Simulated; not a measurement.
## Band-structure calculation of BaSn₅

The run: band-structure calculation of BaSn₅ (P6/mmm, 6 atoms in the cell). Method and program: DFT PBEsol, scalar-relativistic, plane waves, PAW, no spin polarisation.

The structure derives from a Materials Project entry. Figures and captions count atoms from 1; the log counts them from 0 in places.

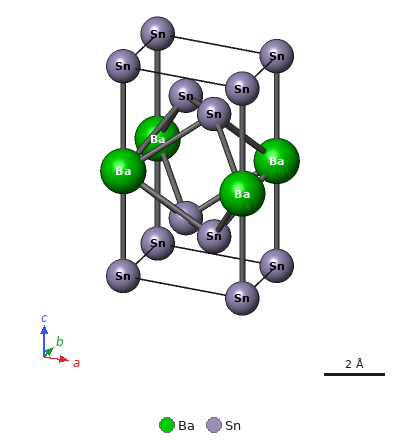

The structure as given in the input (ball-and-stick view of the cell of the calculation, seen slightly off an axis).

The input
```yaml
crystal:
  lattice:
    - [5.4357996341, 0.0, 0.0]
    - [-2.717899817, 4.707540573, 0.0]
    - [0.0, 0.0, 7.2352829966]
  atoms:
    - { symbol: Ba, position: [0.0, 0.0, 0.5] }
    - { symbol: Sn, position: [0.6666666667, 0.3333333333, 0.7918521371] }
    - { symbol: Sn, position: [0.0, 0.0, 0.0] }
    - { symbol: Sn, position: [0.6666666667, 0.3333333333, 0.2081478629] }
    - { symbol: Sn, position: [0.3333333333, 0.6666666667, 0.2081478629] }
    - { symbol: Sn, position: [0.3333333333, 0.6666666667, 0.7918521371] }
basis:
  ecutwfc: 420
kpoints:
  mp_grid: { grid: [12, 12, 6] }
  band_path:
    path:
      - [[0.0, 0.0, 0.0], [0.5, 0.0, 0.0], [0.33333333, 0.33333333, 0.0], [0.0, 0.0, 0.0], [0.0, 0.0, 0.5], [0.5, 0.0, 0.5], [0.33333333, 0.33333333, 0.5], [0.0, 0.0, 0.5]]
      - [[0.5, 0.0, 0.5], [0.5, 0.0, 0.0]]
      - [[0.33333333, 0.33333333, 0.5], [0.33333333, 0.33333333, 0.0]]
    npoints: 14
hamiltonian:
  xc: pbesol
scf:
  occupations: { method: gaussian, width: 0.1 }
  n_extra_bands: 15
output:
  forces: true
  stress: true
  eigenvalues: true
  populations: true
  dos: { projected: true, de: 0.02, nscf_kmesh: { grid: [18, 18, 9] } }
  bader: true
  write_density: true
  write_potential: true
  elf: true
  volumetric_format: npy
```

Machine: 2 threads of Arm Neoverse V1, 24 GiB of memory available, shared host.

Run as:
```bash
dft run input.yaml --threads 2 --pin off --max-ram 5120MiB --backend cpu --events-out ev --progress --plain --runs-dir out
```

What the program printed
```
scf.n_extra_bands = 15 over 40 filled bands (N_el = 80.0): the run solves 55 bands
Engine: dft, aarch64-unknown-linux-gnu
Pseudopotentials: kind: paw
Pseudopotential: Ba, paw, valence charge 10, recommended cutoff 420 eV (normal), Ba.paw
Pseudopotential: Sn, paw, valence charge 14, recommended cutoff 420 eV (normal), Sn.paw
Functional definition: PBEsol
  exchange = pbesol_x
  correlation = pbesol_c
Crystal: 6 atoms, lattice volume = 185.145 Å³
Basis set: ecut = 420 eV, 3571 PW (Γ), exchange–correlation on 80×80×100 points (8 copies of the dense FFT grid, shifted against one another)
Bands: 55, of which v1, the nominal top of the filled ones, is band 40 counted from 1 (39 counted from 0)
Symmetry: 24 space group operations
Space group: P6/mmm (ITA 191), of the structure as read, at distance tolerance 5.7e-5 Å
k-points: 76 of 864
Non-local potential: Ba, projectors of the file, l = 0: 3, l = 1: 2, l = 2: 2, l = 3: 2
Non-local potential: Sn, projectors of the file, l = 0: 2, l = 1: 2, l = 2: 2, l = 3: 2
PAW form: soft (Blöchl's): semilocal exchange-correlation on the pseudo side does not see the compensation charge
PAW frozen core: Ba, regenerated for the run's functional, and the local potential with it (the file was generated under x = pbe(κ = 0.804, μ = 0.2195149727645171), c = pbe(β = 0.06672455060314922))
PAW frozen core: Sn, regenerated for the run's functional, and the local potential with it (the file was generated under x = pbe(κ = 0.804, μ = 0.2195149727645171), c = pbe(β = 0.06672455060314922))
PAW one-centre angular grid: Ba, 194 points (default); XC on 64 Gauss nodes
PAW one-centre angular grid: Sn, 590 points (default); XC on 64 Gauss nodes
Initial density: superposition of atomic densities (neutral atoms: chi_scale 0, normalization atom), corrected by the library's trained network
Initial wavefunctions: pseudopotential atomic-orbital guess
Functional: x = pbesol(κ = 0.804, μ = 0.12345679012345678), c = pbesol(β = 0.046)
SCF iter   1: F=—  HF=-35613.584938 eV  |F-HF|=—  |Δ(HF+E_count)|=         —  Δρ=2.57e-3  dr2=1.47e-2  ethr=1.77e-3  ⟨swp⟩=10.4  Hψ=21908  notcnv=0  defer=116
preconditioner: auto → Kerker (q_TF=auto, 2.372 Å⁻¹)  [metal: Δε(μ)=0.005 eV  Ē_g=19.289 eV  σ=0.100 eV  W_gap=0.03  n_scr=40 (ndim 8)  ℏωp=24.1 eV  f_vac=0.000  D(μ)=3.17/eV (n_scr^D=22)]
SCF iter   2: F=—  HF=-35613.577502 eV  |F-HF|=—  |Δ(HF+E_count)|=   7.44e-3  Δρ=1.65e-3  dr2=9.29e-3  ethr=1.84e-5  ⟨swp⟩=2.5  Hψ=7073  notcnv=0  defer=140
SCF iter   3: F=—  HF=-35613.575734 eV  |F-HF|=—  |Δ(HF+E_count)|=   1.77e-3  Δρ=6.31e-4  dr2=8.80e-4  ethr=1.16e-5  ⟨swp⟩=2.0  Hψ=6611  notcnv=0  defer=140
SCF iter   4: F=—  HF=-35613.575532 eV  |F-HF|=—  |Δ(HF+E_count)|=   2.02e-4  Δρ=4.20e-4  dr2=8.36e-4  ethr=1.10e-6  ⟨swp⟩=2.0  Hψ=6611  notcnv=0  defer=140
SCF iter   5: F=—  HF=-35613.575334 eV  |F-HF|=—  |Δ(HF+E_count)|=   1.98e-4  Δρ=2.04e-4  dr2=1.98e-4  ethr=1.04e-6  ⟨swp⟩=2.0  Hψ=3986  notcnv=0  defer=140
SCF iter   6: F=—  HF=-35613.575271 eV  |F-HF|=—  |Δ(HF+E_count)|=   6.29e-5  Δρ=4.60e-5  dr2=9.73e-6  ethr=2.47e-7  ⟨swp⟩=3.0  Hψ=6704  notcnv=0  defer=140
SCF iter   7: F=—  HF=-35613.575269 eV  |F-HF|=—  |Δ(HF+E_count)|=   2.22e-6  Δρ=1.80e-5  dr2=8.68e-7  ethr=1.22e-8  ⟨swp⟩=2.2  Hψ=6353  notcnv=0  defer=141
SCF iter   8: F=-35613.575269 eV  HF=-35613.575269 eV  |F-HF|=5.15e-9  |Δ(HF+E_count)|=   3.12e-7  Δρ=2.40e-6  dr2=1.61e-8  ethr=1.25e-10  ⟨swp⟩=15.8  Hψ=37471  notcnv=0
SCF 1 converged in 8 iterations: F = -35613.575269 eV  dr2 = 1.61e-8
  greatest PAW one-centre occupation: 0.992 electrons in one spin orbital (limit 2), on the Sn atom at site 2 (counted from 0), in its partial waves of l = 2
NSCF: frozen V_eff on 129 k-points
NSCF: frozen V_eff on 185 k-points
SCF converged after 8 iterations
Free energy (F): -35613.575269 eV
Harris-Foulkes:  -35613.575269 eV  (|F-HF|=5.15e-9)
Internal energy: -35613.559310 eV  (E = F + TS)
E sigma→0 (E₀):  -35613.567290 eV
Entropy (-TS):   -0.015958 eV (-2.660 meV/atom)
Fermi energy:    9.768494 eV
--- Per-component energies (eV) ---
  E_band       = -513.090166
  E_kinetic    = 1101.284923
  E_local      = -5428.012856  (includes V_loc(G=0)·N_el)
  E_nonlocal   = -95.527162
  E_hartree    = 3167.330316
  E_xc         = -2063.562104
  E_vxc        = -620.502682  (∫ρ·V_xc dr)
  E_paw        = -25462.439191  (= ΣΔE_a)
  E_vpaw       = -1804.990423  (= ΣTr[D̂ρ^β])
  E_aug_tail   = -0.000004  (compensation charges beyond the density's cutoff)
  E_ewald      = -6834.208865
  E_core_change = 1.575632  (= ΣΔE_core)
  E_smearing   = -0.015958  (= −TS)
  E_closure    = 0.000000  (closes the sum)
  Σ components = -35613.575269   (vs F -35613.575269, Δ=0.00e0)
--- Forces (eV/Å), atoms counted from 1 ---
  atom   1  Ba     0.00000000     0.00000000     0.00000000
  atom   2  Sn    -0.00000000     0.00000000     0.09258819
  atom   3  Sn     0.00000000    -0.00000000     0.00000000
  atom   4  Sn     0.00000000     0.00000000    -0.09258819
  atom   5  Sn    -0.00000000    -0.00000000    -0.09258819
  atom   6  Sn    -0.00000000    -0.00000000     0.09258819
  max |Σ_I F_I| component: 1.02e-16 eV/Å
--- Stress (GPa, compression-positive) ---
       -2.515643      -0.000000       0.000000
       -0.000000      -2.515643       0.000000
        0.000000       0.000000      -2.300539
  P = ⅓ Tr σ = -2.4439 GPa (-24.439 kbar)
--- Band table (eV; the first three rows and the last of 76) ---
  k-point 0: bands = ["-18.3570", "-11.6628", "-11.6478", "-11.6478", "-11.5889", "-11.5889", "-11.5766", "-11.5766", "-11.5648", "-11.5648", "-11.5522", "-11.5475", "-11.5249", "-11.5249", "-11.5023", "-11.5023", "-11.4925", "-11.4925", "-11.4911", "-11.4911", "-11.4668", "-11.4595", "-11.4595", "-11.4222", "-11.4222", "-11.3403", "-3.6822", "-3.5674", "-3.5674", "-0.7298", "2.0145", "4.0349", "4.4495", "6.6645", "6.7311", "7.1745", "7.1745", "8.1134", "8.1134", "8.9550", "8.9550", "9.8532", "10.2498", "10.2613", "10.2613", "11.9983", "11.9983", "12.2536", "13.1054", "14.6462", "14.6462", "16.1370", "16.1473", "16.1473", "16.5504"]
  k-point 1: bands = ["-18.3570", "-11.6612", "-11.6476", "-11.6476", "-11.5890", "-11.5890", "-11.5766", "-11.5766", "-11.5649", "-11.5649", "-11.5504", "-11.5479", "-11.5245", "-11.5245", "-11.5018", "-11.5018", "-11.4932", "-11.4932", "-11.4909", "-11.4909", "-11.4684", "-11.4599", "-11.4599", "-11.4225", "-11.4225", "-11.3421", "-3.6923", "-3.5672", "-3.5672", "-0.6596", "1.8356", "4.1678", "4.4840", "6.5730", "6.8945", "7.2368", "7.2368", "8.0414", "8.0414", "8.7774", "8.7774", "9.6794", "10.1845", "10.4887", "10.4887", "12.1782", "12.2782", "12.2782", "13.2575", "14.0842", "14.0842", "15.7088", "16.5681", "16.5681", "16.6664"]
  k-point 2: bands = ["-18.3568", "-11.6580", "-11.6472", "-11.6472", "-11.5891", "-11.5891", "-11.5765", "-11.5765", "-11.5650", "-11.5650", "-11.5487", "-11.5468", "-11.5237", "-11.5237", "-11.5008", "-11.5008", "-11.4945", "-11.4945", "-11.4906", "-11.4906", "-11.4718", "-11.4606", "-11.4606", "-11.4230", "-11.4230", "-11.3458", "-3.7122", "-3.5667", "-3.5667", "-0.5003", "1.5014", "4.3999", "4.5623", "6.2896", "7.4018", "7.4018", "7.4963", "7.9189", "7.9189", "8.4196", "8.4196", "8.8747", "10.9475", "11.0461", "11.0461", "11.1059", "12.8984", "12.8984", "13.1624", "13.1624", "14.4335", "14.6180", "15.8974", "15.8974", "16.9441"]
  k-point 75: bands = ["-18.3543", "-11.6490", "-11.6490", "-11.6478", "-11.6353", "-11.6040", "-11.6031", "-11.6031", "-11.5702", "-11.5702", "-11.5481", "-11.5481", "-11.5324", "-11.5324", "-11.5265", "-11.5017", "-11.4908", "-11.4841", "-11.4841", "-11.4620", "-11.4620", "-11.4298", "-11.4127", "-11.4062", "-11.3741", "-11.3741", "-3.6433", "-3.6433", "-3.6430", "1.4339", "1.4339", "2.3601", "3.1626", "3.1626", "6.1427", "8.4806", "8.5680", "8.5680", "9.1719", "9.1719", "10.3082", "10.3082", "10.3910", "11.9277", "11.9277", "14.0264", "14.0430", "14.0430", "14.4758", "14.5905", "14.5905", "14.6136", "14.6136", "15.0365", "15.6990"]
--- Löwdin populations: 6 sites ---
  site symbol       q [e]
     0     Ba      8.2967
     1     Sn     14.2547
     2     Sn     14.1671
     3     Sn     14.2547
     4     Sn     14.2547
     5     Sn     14.2547
  spilling = 0.006465 (of n_electrons = 80.000000)
--- Bader charges: 6 sites ---
  site symbol  charge [e]  shift [e]
     0     Ba      1.1448     0.0000
     1     Sn     -0.2558     0.0000
     2     Sn     -0.1216     0.0000
     3     Sn     -0.2558     0.0000
     4     Sn     -0.2558     0.0000
     5     Sn     -0.2558     0.0000
  estimated error of the sums over rays = 2.6e-4 e
```

File populations.tsv
```
# site	symbol	l	j	q
# orbitals = lowdin
# n_electrons = 80.000000
# spilling = 0.006465
0	Ba	0_5S	-	1.954323
0	Ba	0_6S	-	0.384927
0	Ba	1_5P	-	5.957432
1	Sn	0_5S	-	1.642672
1	Sn	1_5P	-	2.617384
1	Sn	2_4D	-	9.994686
2	Sn	0_5S	-	1.779182
2	Sn	1_5P	-	2.391400
2	Sn	2_4D	-	9.996565
3	Sn	0_5S	-	1.642672
3	Sn	1_5P	-	2.617384
3	Sn	2_4D	-	9.994686
4	Sn	0_5S	-	1.642672
4	Sn	1_5P	-	2.617384
4	Sn	2_4D	-	9.994686
5	Sn	0_5S	-	1.642672
5	Sn	1_5P	-	2.617384
5	Sn	2_4D	-	9.994686
```

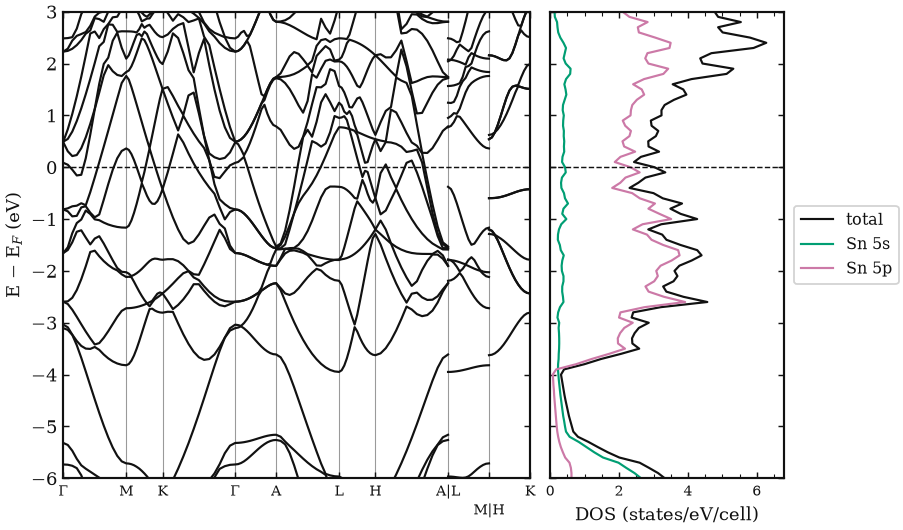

Band structure along Γ–M–K–Γ–A–L–H–A|L–M|H–K and density of states (projected on Löwdin-orthogonalised atomic shells), with energies from the Fermi level. Bands cross the Fermi level: a metal at this level of theory.

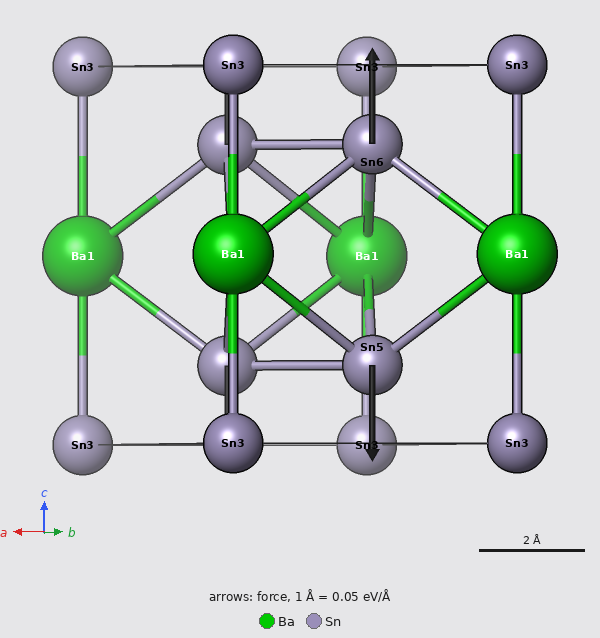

Forces on the atoms as black arrows (ball-and-stick view of the cell of the calculation, seen at an oblique angle; atoms are numbered from 1 in the order of the input). The largest act on Sn2, Sn4, Sn5, Sn6 (0.09 eV/Å). The geometry is not a stationary point of this energy.

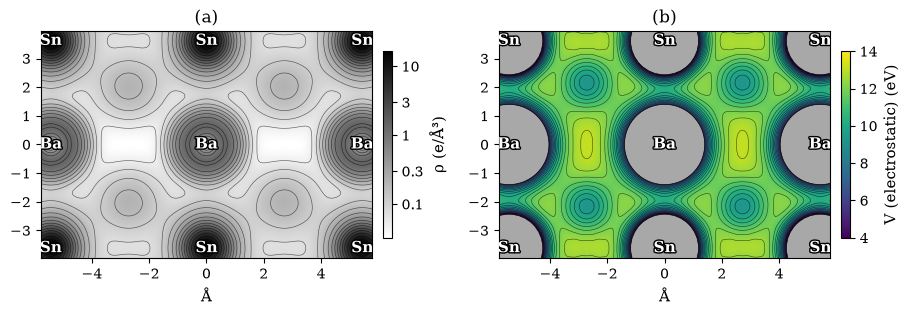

(a) valence charge density (pseudo); (b) electrostatic potential (local pseudopotential plus Hartree) felt by an electron on the (010) plane of the conventional cell. Grey discs, where drawn, cover atomic cores. The section cuts through Ba and Sn sites. Ba–Sn (3.62 Å): ρ at the midpoint is about 0.1 e/Å³. Away from the nuclei the density in this plane falls to 0.03 e/Å³ at its lowest. Outside the cores the potential energy rises away from the atoms and is highest about 2.6 Å from the nearest atoms; outside the discs it spans about 9 eV, and its zero is arbitrary. The fields are those of the smooth PAW valence density.

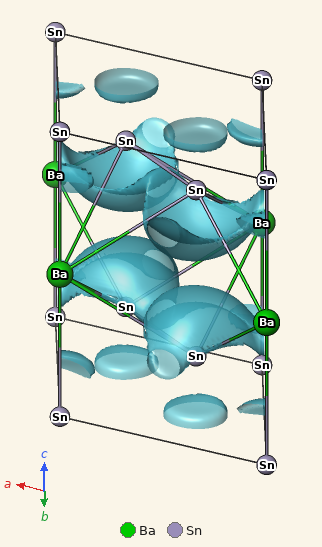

Isosurface of the ELF at 0.45 (cyan), seen at an oblique angle. Core shells and regions of very low density are left out. Sticks mark near contacts. The outline is the cell set on symmetry axes. The ELF exceeds this value in two regions between bonded Sn–Sn atoms (shared pairs), two lobes of the valence shell of Sn pointing towards Ba and sheets that run through the cell in two directions, counted in one cell of 6 atoms. Profiles from the grid: Sn–Sn (3.01 Å): the ELF is about 0.60 at the midpoint (no localised pair between them). Ba–Sn (3.62 Å): the ELF peaks at about 0.50 in the valence shell of Sn, 1.4 Å from its nucleus, and drops to about 0.10 between the two atoms, which marks a largely ionic contact.

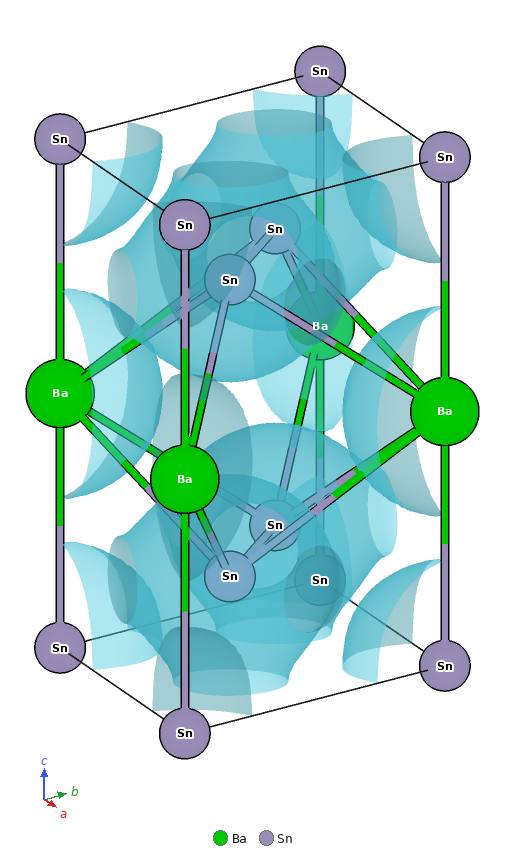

Isosurface of the valence pseudo-density at 0.15 e/Å³ (cyan), seen slightly off an axis. Sticks mark near contacts. The outline is the cell set on symmetry axes. At this value the density is joined into sheets; it holds about 90 % of the electrons treated as valence (semicore included). It is pinched off along the Ba–Sn (3.62 Å) and Ba–Sn (3.78 Å) contacts. On the grid the lowest density along these lines, outside the cores, is 0.26 e/Å³ (Sn–Sn, 3.01 Å), 0.1 e/Å³ (Ba–Sn, 3.62 Å), 0.2 e/Å³ (Sn–Sn, 3.14 Å) and 0.07 e/Å³ (Ba–Sn, 3.78 Å).

Results in brief

| quantity | value |
| --- | --- |
| outcome | converged |
| space group (tolerance 0.01 Å) | P6/mmm (191) |
| electrons treated | 80 |
| free energy | −35613.5753 eV |
| Fermi energy | 9.768 eV |
| gap on the k-point mesh | none (metallic) |
| pressure | −2.44 GPa |
| largest force (length of the vector) | 0.093 eV/Å |
| wall time | 1.8 min (CPU time 3.5 min) |
| peak memory | 1.3 GiB |
